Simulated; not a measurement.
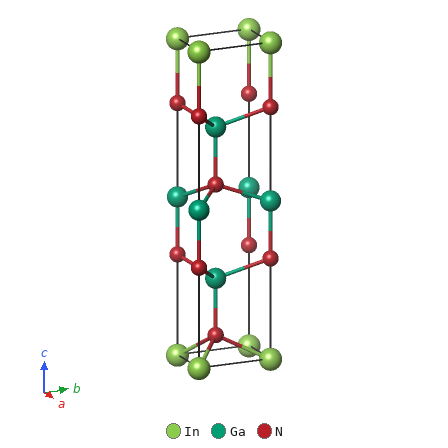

System: InGa₃N₄, space group P3m1 (No. 156). The picture shows the conventional cell.

Starting cell:
```
In Ga N
1.0
     3.26690    0.00000    0.00000
    -1.63345    2.82922    0.00000
     0.00000    0.00000   10.71875
In Ga N
1 3 4
Cartesian
  0.0000 0.0000 10.6992
  1.6334 0.9431 2.7814
  1.6334 0.9431 7.9073
  0.0000 0.0000 5.3429
  1.6334 0.9431 0.8586
  1.6334 0.9431 5.9594
  0.0000 0.0000 3.3955
  0.0000 0.0000 8.5226
```

Computed with an electronic-structure code: third-order Birch-Murnaghan fit to density functional energies at scaled volumes of the given relaxed cell, shape and atoms relaxed at each volume; energies count from the fitted minimum; plane waves with PAW datasets, Γ-centred k mesh. Level: r2SCAN, no spin polarisation.

```
       setting     value
   wave cutoff    500 eV
        k mesh   12×12×4
   occupations  Gaussian
smearing width   0.02 eV
```

Describe the result: the energy above the minimum against volume. The volume takes the values 10.898, 11.269, 11.641, 12.012, 12.384, 12.755, 13.127, 13.622 Å³/atom.

A third-order Birch–Murnaghan fit gives V0 = 12.38 Å³/atom, B0 = 176 GPa and B′ = 4.3. The energy above the minimum is 122.7 meV/atom at volume 10.898 Å³/atom and 57.3 meV/atom at 13.622 Å³/atom; the lowest computed point is at volume 12.384 Å³/atom (0.0 meV/atom), and no other minimum shows.

```json
{"volume (Å³/atom)": "10.898", "energy above the minimum (meV/atom)": "122.7"}
{"volume (Å³/atom)": "11.269", "energy above the minimum (meV/atom)": "65.0"}
{"volume (Å³/atom)": "11.641", "energy above the minimum (meV/atom)": "27.3"}
{"volume (Å³/atom)": "12.012", "energy above the minimum (meV/atom)": "6.4"}
{"volume (Å³/atom)": "12.384", "energy above the minimum (meV/atom)": "0.0"}
{"volume (Å³/atom)": "12.755", "energy above the minimum (meV/atom)": "5.8"}
{"volume (Å³/atom)": "13.127", "energy above the minimum (meV/atom)": "22.1"}
{"volume (Å³/atom)": "13.622", "energy above the minimum (meV/atom)": "57.3"}
```

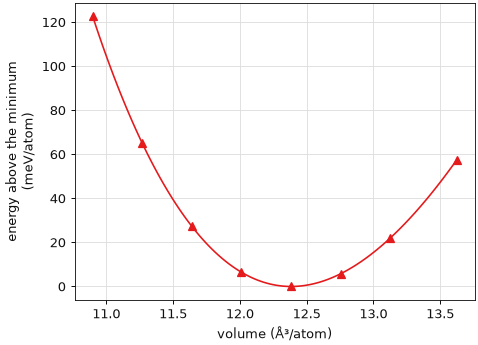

Wall times with 8 atoms in the input, where recorded: r2SCAN fixed-volume relaxation (7 runs), 44 to 98 s each on 2 threads of Intel Xeon 6975P-C (Granite Rapids); r2SCAN cell relaxation, 2.7 min on 2 threads of AMD EPYC 7R43 (Zen 3). Launch command: `dft run input.yaml --threads 2 --pin off --max-ram 5120MiB --backend cpu --events-out ev --progress --plain --runs-dir out`. This isn't a like-for-like benchmark. The hosts were shared, so the times are rough. The program was a development build.
